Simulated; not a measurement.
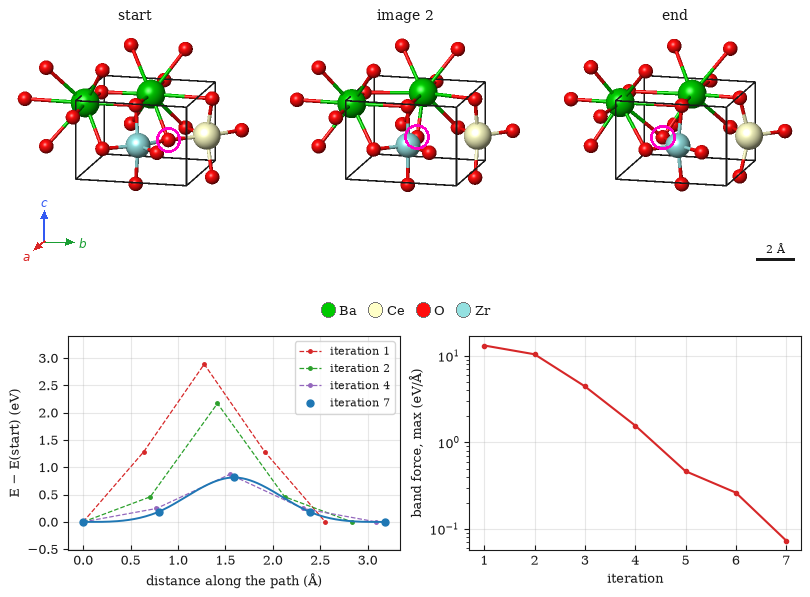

A nudged-elastic-band calculation for a defect cell of composition Ba2CeZrO5 (9 atoms in the cell). Images are numbered from 0 (start) to 4 (end). The plot follows the band through its iterations. A ball-and-stick model of the simulation cell (origin moved), seen slightly off an axis. The moving atom is ringed, with any periodic copies. Bonds to atoms that aren't drawn are left out.

Level of theory: DFT PBE, scalar-relativistic, plane waves, PAW.

Input file:
```yaml
crystal:
  lattice:
    - [6.1561167275, 0.0, 0.0]
    - [0.0, 6.1561167275, 0.0]
    - [0.0, 0.0, 4.3409648899]
  atoms:
    - { symbol: Ba, position: [0.4987623059, 1.0264460745, 0.5] }
    - { symbol: Ba, position: [1.0264460745, 0.4987623059, 0.5] }
    - { symbol: Ce, position: [0.993407134, 0.993407134, 0.0] }
    - { symbol: O, position: [0.735496593, 0.735496593, 0.0] }
    - { symbol: O, position: [0.2365516012, 0.7094036057, 0.0] }
    - { symbol: O, position: [0.7094036057, 0.2365516012, 0.0] }
    - { symbol: O, position: [1.0600173832, 1.0600173832, 0.5] }
    - { symbol: O, position: [0.4764034749, 0.4764034749, 0.5] }
    - { symbol: Zr, position: [0.5049877048, 0.5049877048, 0.0] }
basis:
  ecutwfc: 420
  ecutrho_ratio: 4
kpoints:
  mp_grid: { grid: [3, 3, 3] }
hamiltonian:
  xc: pbe
scf:
  occupations: { method: gaussian, width: 0.05 }
output:
  forces: true
  stress: false
  eigenvalues: true
neb:
  images: 3
  climbing: immediate
  f_tol: 0.08
  max_iterations: 30
  order_check: false
  final_atoms:
    - { symbol: Ba, position: [0.49876196, 0.98157396, 0.5] }
    - { symbol: Ba, position: [1.02644416, 0.50925616, 0.5] }
    - { symbol: Ce, position: [0.99340669, 1.01461143, 0.0] }
    - { symbol: O, position: [0.70940257, 0.77146713, 0.0] }
    - { symbol: O, position: [0.23655099, 0.29861555, 0.0] }
    - { symbol: O, position: [0.73549725, 0.27252088, 0.0] }
    - { symbol: O, position: [1.06001805, 0.94800007, 0.5] }
    - { symbol: O, position: [0.47640533, 0.5316128, 0.5] }
    - { symbol: Zr, position: [0.50498827, 0.50302985, 0.0] }
```

Command:
```bash
dft run input.yaml --threads 8 --pin off --max-ram 12288MiB --backend cpu --events-out ev --progress --plain --runs-dir out
```

Judge this run.

Answer. The run is converged, with reservations. The band converged in 7 iterations. The largest component of the band force went from 13 to 0.073 eV/Å. The climbing image converged on the top of the path. Its curvatures weren't checked. The first iteration put the highest image at 2.89 eV. The barrier is about 0.81 eV in both directions, with image 2 at the top; the ends have the same energy.

Limits of the set-up: the periodic images lie only 4.3 Å apart, so the values are limited by the cell's size; 4f states are treated without a Hubbard U.

The run took about 16 core-minutes on a shared host.
